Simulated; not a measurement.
**TaN: density, localisation and related maps**

The calculation's input:

```
crystal:
  lattice:
    - [2.9379988584, 0.0, 0.0]
    - [-1.4689994292, 2.5443816477, 0.0]
    - [0.0, 0.0, 2.883]
  atoms:
    - { symbol: Ta, position: [0.3221025679, 0.6442051359, 0.4831538519] }
    - { symbol: "N", position: [0.0, 0.0, 0.0] }
basis:
  ecutwfc: 650.0
kpoints:
  mp_grid: { grid: [18, 18, 16] }
hamiltonian:
  xc: lda
scf:
  occupations: { method: gaussian, width: 0.15 }
output:
  forces: true
  stress: true
  eigenvalues: true
  write_density: true
  write_potential: true
  elf: true
  volumetric_format: npy
```

Command:

```sh
dft run input.yaml --threads 1 --pin off --max-ram 2560MiB --backend cpu --events-out ev --progress --plain --runs-dir out
```

Below, planes, directions and counts refer to the conventional cell (a = 5.09 Å, b = 2.94 Å, c = 2.88 Å, α = 90.00°, β = 90.00°, γ = 90.00°).

Space group Cm; changed on purpose from its base cell (all Ta atoms moved +0.075 Å, as atom 1 towards its neighbour atom 2 (N) at 2.226 A); not relaxed (largest force 1.0 eV/Å); computed pressure about −11 GPa in this cell.

Computed with an electronic-structure code, DFT LDA, scalar-relativistic, plane waves, PAW.

In a PAW calculation such maps are meaningful between the atoms, not at the nuclei.

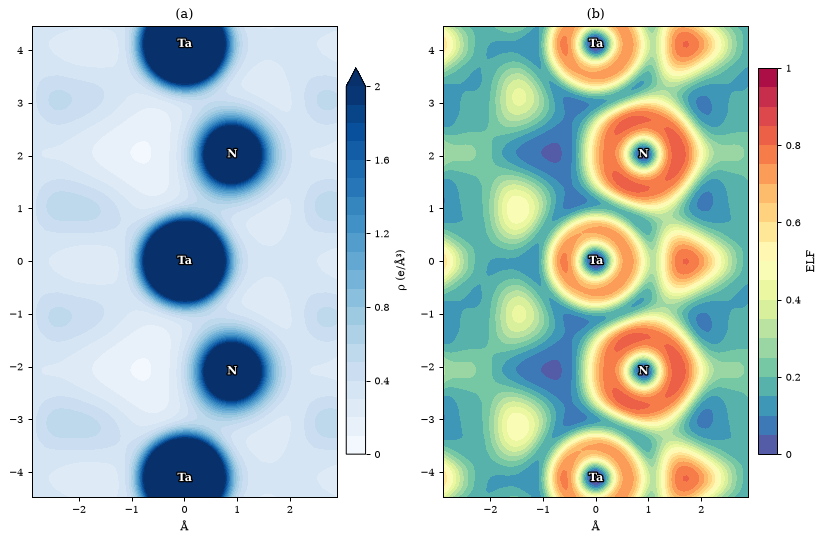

Figure 1. (a) valence pseudo-density; (b) ELF on the (011) plane of the conventional cell.

Q: What do the fields say about this system?

A: The plane passes through Ta and N nuclei. Ta–N (2.22 Å): the density is about 0.56 e/Å³ at the midpoint; the ELF peaks at about 0.80 in the valence shell of N, 0.7 Å from its nucleus, and is about 0.20 at the midpoint; no shared electron pair shows on this line. Ta–N (2.28 Å): ρ at the midpoint is about 0.49 e/Å³; the ELF peaks at about 0.80 in the valence shell of N, 0.7 Å from its nucleus, and is about 0.20 at the midpoint (no localised pair shows between them). Between the atoms the lowest density in this plane is 0.09 e/Å³. The ELF has a maximum of about 0.80 in the space between the atoms, on no atom or two-centre bond. The features right at Ta lie inside the PAW spheres, where the map follows smoothed inner orbitals and isn't to be read closely.

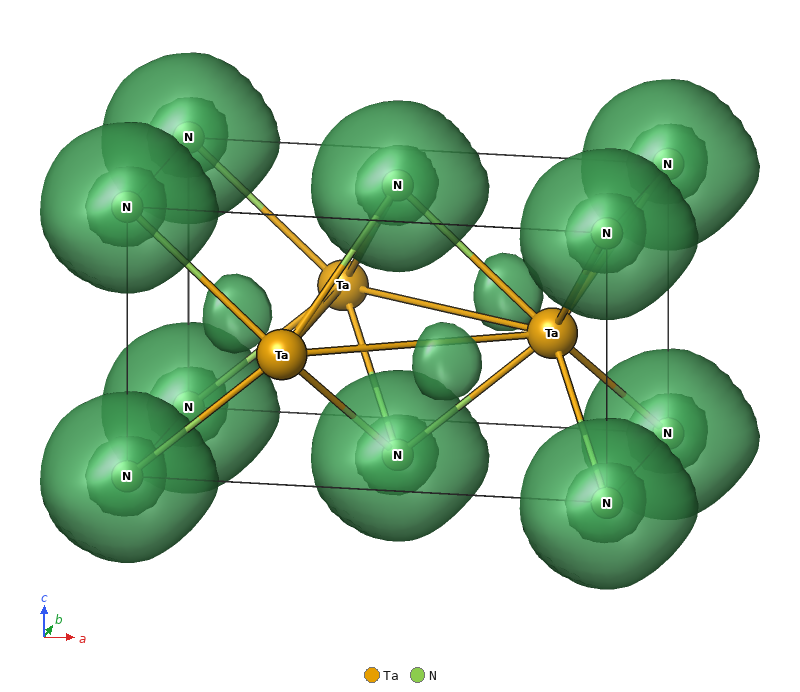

Figure 2. Isosurface of the electron localisation function at 0.65 (green), seen slightly off an axis. Only the valence region is drawn (cores and ρ < 0.01 e/Å³ removed). Sticks mark near contacts.

Q: Identify the bonds, lone pairs and shells in this picture.

A: The surface consists of two regions wrapped around N (the valence shell of each) and two pockets between the atoms, centred on no nucleus (multi-centre or interstitial), counted in one cell of 4 atoms. Any copies at cell faces, edges or corners count once. Profiles from the grid: Ta–N (2.15 Å): the ELF peaks at about 0.80 in the valence shell of N, 0.6 Å from its nucleus, and is about 0.20 at the midpoint (no localised pair shows between them). Ta–Ta (2.88 Å): the ELF is about 0.25 at the midpoint; no shared electron pair shows on this line.

Q: Metal or insulator at this level of theory?

A: It has no gap at the Fermi level in this calculation; for some compounds with open d or f shells that is a failure of the functional, or of the magnetic order tried, and not a property.

Time and hardware: the LDA single point behind this (2 atoms in its input) needed 3 min (wall time) on one thread of Intel Xeon at 2.5 GHz (Skylake/Cascade Lake), with a peak memory of 1.1 GiB. The host was shared, so the time is rough. The program was a development build.
